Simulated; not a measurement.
Cell and atoms:

```yaml
crystal:
  lattice:
    - [3.79956, 0.00000, 0.00000]
    - [0.00000, 3.79956, 0.00000]
    - [0.00000, 0.00000, 3.79956]
  atoms:
    - { symbol: W, position: [0.00000, 0.00000, 0.00000] }
    - { symbol: O, position: [0.00000, 0.00000, 0.50000] }
    - { symbol: O, position: [0.00000, 0.50000, 0.00000] }
    - { symbol: O, position: [0.50000, 0.00000, 0.00000] }
```

What would you see if this were drawn?

The compound is WO₃. The space group is Pm-3m (No. 221); the lattice is primitive cubic. Prototype: ReO₃ type. In the cell are 1 W, 3 O, which makes 1 formula unit. The polyhedra are WO6 octahedra; they share corners. W bonds to six O in an octahedral arrangement at 1.90 Å. O is linked to two W in a linear arrangement at 1.90 Å. The bonds build a three-dimensional framework.

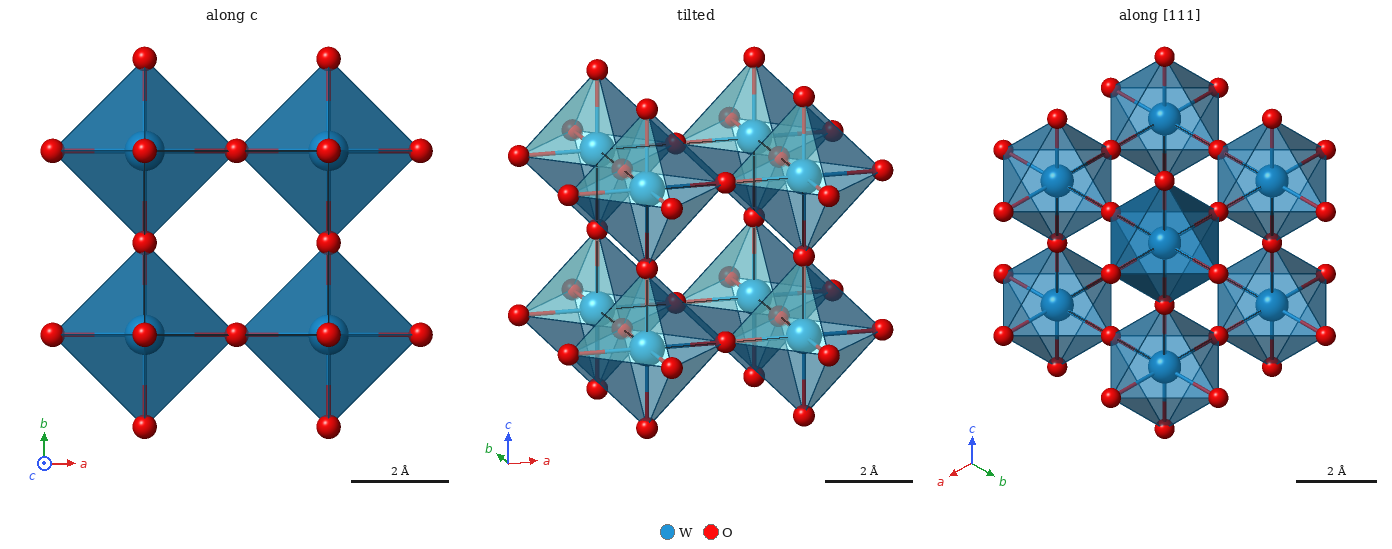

The crystal in a polyhedral representation, seen along the c axis, slightly off an axis and along [111]. The lines enclose the conventional unit cell; boundary atoms appear with their images. Some neighbours outside the box are added.

The structure comes from a structure based on an entry of the Materials Project. The geometry was optimised with DFT PBEsol, scalar-relativistic, plane waves, PAW.

A run of the PBEsol cell relaxation behind this (4 atoms in its input) took 5.1 s (wall time) on 4 threads of Intel Xeon Platinum 8375C (Ice Lake), with a peak memory of 0.46 GiB. Launch command: `dft run input.yaml --threads 4 --pin off --max-ram 9216MiB --backend cpu --events-out ev --progress --plain --runs-dir out`. The host was shared, so the time is rough. The program was a development build.
